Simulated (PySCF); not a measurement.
# SnS: 7 runs along one coordinate

System: SnS (2 atoms in the cell).
Method: Kohn-Sham DFT of a periodic cell in Gaussian orbitals, LDA, DZVP-MOLOPT-SR/GTH-PBE, no spin polarisation (PySCF 2.14.0).

The 7 runs differ only in the geometry, by an even scaling of the cell at fixed fractional positions. The structure derives from an entry of the Crystallography Open Database.

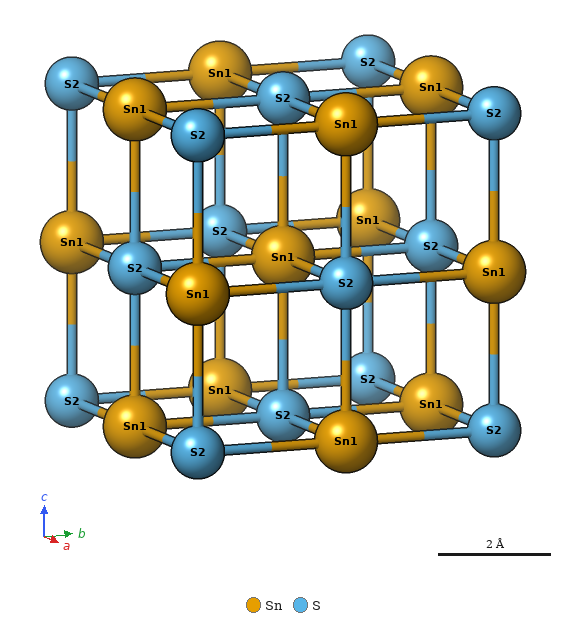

Figure 1. The structure of run 4 (ball-and-stick view of the cell 4 times as large as that of the calculation, set on its symmetry axes, seen slightly off an axis; atoms are numbered from 1 in the order of the input).

### Input file of run 4
```python
import json
import numpy as np
from pyscf.pbc import gto, scf, dft, df

cell = gto.Cell()
cell.basis = {'S': 'DZVP-MOLOPT-SR-GTH-q6', 'Sn': 'DZVP-MOLOPT-SR-GTH-q4'}
cell.pseudo = {'S': 'GTH-PBE-q6', 'Sn': 'GTH-PBE-q4'}
cell.fromfile('SnS.cif')
cell.ke_cutoff = 66  # hartree
cell.exp_to_discard = 0.02
cell.precision = 1e-08
cell.space_group_symmetry = True
cell.symmorphic = False
cell.max_memory = 5040  # MB
cell.verbose = 4
cell.build()

res = {}
kpts = cell.make_kpts([5, 5, 5], space_group_symmetry=True, time_reversal_symmetry=True)
cell.space_group_symmetry = False  # the mesh holds the operations; no search on the supercells of the integral code
mf = dft.KRKS(cell, kpts, xc='LDA_X,LDA_C_PW')
mf = mf.multigrid_numint()
mf = mf.smearing(sigma=0.00183747, method='fermi')  # hartree
mf.conv_tol = 1e-07
mf.max_cycle = 60

mf.kernel()
res.update(converged=bool(mf.converged), e_tot=mf.e_tot, nelec=cell.nelectron, nao=cell.nao, mesh=list(map(int, cell.mesh)), a=cell.lattice_vectors().tolist(), coords=cell.atom_coords().tolist(),
           mo_energy=[np.real(x).tolist() for x in mf.mo_energy], mo_occ=[np.real(x).tolist() for x in mf.mo_occ])
res.update(e_free=mf.e_free, e_zero=mf.e_zero)
res.update(kpts=kpts.kpts_scaled_ibz.tolist(), weights=kpts.weights_ibz.tolist())
res['parts'] = {k: float(np.real(v)) for k, v in mf.scf_summary.items() if np.isscalar(v)}
json.dump(res, open('results.json', 'w'))
if not mf.converged:
    raise SystemExit('SCF not converged')

print('levels (eV)')
for i, kp in enumerate(res['kpts'][:40]):
    print('k %7.4f %7.4f %7.4f  ' % tuple(kp), ' '.join('%.3f' % (x * 27.211386) for x in res['mo_energy'][i][:10]))

mf = mf.to_khf()  # unfold to the whole mesh
kpts = mf.kpts
# Mulliken populations
dm, s = np.asarray(mf.make_rdm1()), np.asarray(mf.get_ovlp())
sites = cell.aoslice_by_atom()[:, 2:]
tot = np.einsum('kij,kji->i', dm, s).real / len(kpts)
res['mulliken'] = [cell.atom_charge(i) - tot[a0:a1].sum() for i, (a0, a1) in enumerate(sites)]
print('Mulliken charges', np.round(res['mulliken'], 5))
res['done'] = True
json.dump(res, open('results.json', 'w'))
```

### File SnS.cif of run 4
```
data_SnS
_cell_length_a 4.10121933
_cell_length_b 4.10121933
_cell_length_c 4.10121933
_cell_angle_alpha 60.00000000
_cell_angle_beta 60.00000000
_cell_angle_gamma 60.00000000
_space_group_name_H-M_alt 'P1'
_space_group_name_Hall 'P 1'
_space_group_IT_number 1
loop_
_space_group_symop_operation_xyz
'x,y,z'
loop_
_atom_site_label
_atom_site_type_symbol
_atom_site_symmetry_multiplicity
_atom_site_Wyckoff_symbol
_atom_site_fract_x
_atom_site_fract_y
_atom_site_fract_z
_atom_site_occupancy
Sn1 Sn 1 a 0.5000000000 0.5000000000 0.5000000000 1
S1 S 1 a 0.0000000000 0.0000000000 0.0000000000 1
```

Command:
```bash
OMP_NUM_THREADS=4 python -u run.py > log
```

Lattice vectors (Å) and fractional positions of run 4:
```
   0.000000    2.900000    2.900000
   2.900000    0.000000    2.900000
   2.900000    2.900000    0.000000
Sn  0.500000  0.500000  0.500000
S   0.000000  0.000000  0.000000
```

Run 3 has the same physical settings and fractional positions; its lattice vectors (Å) are:
```
   0.000000    2.880536    2.880536
   2.880536    0.000000    2.880536
   2.880536    2.880536    0.000000
```

### Results, with one run withheld

```tsv
run	volume per atom (Å³)	free energy per atom, from the lowest run given (meV)	gap on the mesh (eV)
1	22.926	20.82	1.01
2	23.413	9.40	1.06
3	23.901	?	?
4	24.389	0.00	1.16
5	24.877	1.15	1.20
6	25.365	5.70	1.24
7	25.852	13.30	1.27
```

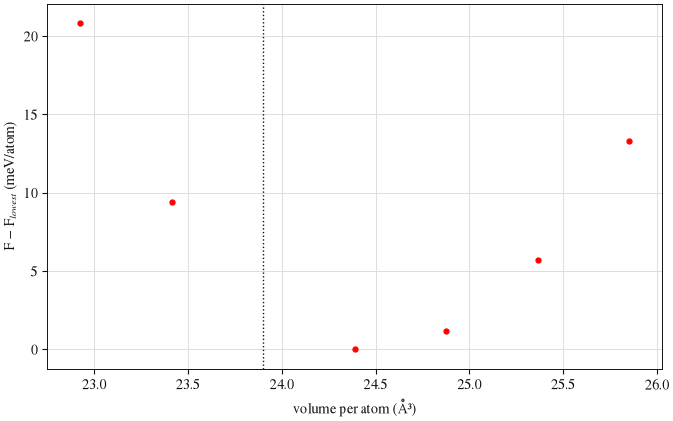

Figure 2. Free energy per atom of the runs given; the dotted line marks run 3.

Fit the runs given and predict run 3.

A cubic polynomial in V^(−2/3) (the Birch–Murnaghan form), fitted to the 6 runs given, misses them by under 0.01 meV per atom. With x = V^(−2/3) − 0.11876 Å⁻², it reads F = −0.050069 + 200.52 x + 7.4356e+05 x² + 7.0661e+05 x³ (meV per atom). At run 3 it gives 2.61 meV per atom, and the run itself gives 2.61. The fit has its minimum at 24.476 Å³ per atom, where V d²F/dV² gives 60.9 GPa: the bulk modulus at this level, since symmetry fixes the shape and the positions. The gap on the mesh goes, without turning, from 1.01 eV in run 1 to 1.27 eV in run 7; run 3 has 1.11 eV. These are gaps of this functional on this mesh, which can miss the band edges; they aren't the measured gap.

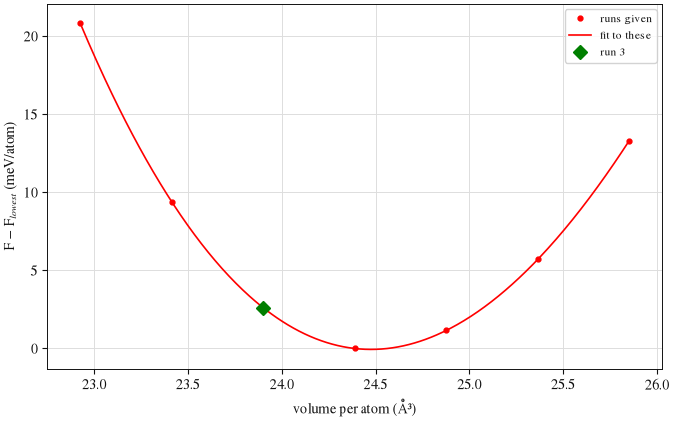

Figure 3. The fit and the withheld run.

### Output, shortened to warnings, some set-up lines, iterations and results (run 3)
```
k-points in IBZ                         weights
[...]
cycle= 1 E= -13.6155748507402  delta_E= -0.269  |g|= 1.17  |ddm|= 8.29
cycle= 2 E= -13.5266946325888  delta_E= 0.0889  |g|= 1.75  |ddm|= 6.12
cycle= 3 E= -13.7004427729155  delta_E= -0.174  |g|= 0.0277  |ddm|= 3.37
cycle= 4 E= -13.7004912507618  delta_E= -4.85e-05  |g|= 0.0035  |ddm|= 0.0755
cycle= 5 E= -13.7004919505289  delta_E= -7e-07  |g|= 0.000183  |ddm|= 0.00698
cycle= 6 E= -13.7004919527851  delta_E= -2.26e-09  |g|= 1.79e-05  |ddm|= 0.000374
    sigma = 0.00183747  Optimized mu = 0.255773094174  entropy = 6.99956002219e-05
nelec by numeric integration = 10.000000000000004
    Total E(T) = -13.7004919528048  Free energy = -13.7004920814196  E0 = -13.7004920171122
Extra cycle  E= -13.7004919528048  delta_E= -1.97e-11  |g|= 2.8e-05  |ddm|= 9.48e-05
converged SCF energy = -13.7004919528048
levels (eV)
k  0.0000  0.0000  0.0000   -7.554 1.855 3.911 3.911 3.911 11.605 11.605 11.605 13.026 13.026
k  0.6000  0.6000 -0.0000   -6.256 -0.095 1.918 2.539 2.539 9.719 11.405 12.088 12.088 16.968
k  0.6000  0.6000  0.6000   -6.531 -1.571 4.025 4.025 6.255 7.723 8.250 8.250 15.312 17.870
k  0.8000  0.4000  0.4000   -6.053 -0.325 0.688 2.727 3.526 9.966 10.878 11.964 12.178 19.328
k  0.8000  0.6000  0.4000   -6.134 -0.791 1.682 1.886 5.221 8.467 10.846 10.984 14.055 16.904
k  0.8000  0.8000 -0.0000   -7.131 0.392 3.325 3.325 5.407 8.275 11.326 11.326 11.336 15.753
k  0.8000  0.8000  0.2000   -6.548 -0.817 2.896 3.153 4.654 8.775 10.215 10.307 12.477 18.182
k  0.8000  0.8000  0.4000   -6.242 -1.452 2.199 3.601 5.347 8.161 8.836 10.666 15.460 17.154
k  0.8000  0.8000  0.6000   -6.772 -0.663 2.590 4.182 6.403 7.516 8.476 10.655 14.966 15.080
k  0.8000  0.8000  0.8000   -7.235 0.259 3.934 3.934 5.134 9.583 9.808 9.808 13.850 14.329
Mulliken charges [ 0.41703 -0.41703]
```

Time and hardware: 7 timed runs behind this (inputs of 2 atoms) took 18 to 23 s of wall time each (median 20 s), on 4 threads of Arm Neoverse V2. The hosts were shared with other jobs.
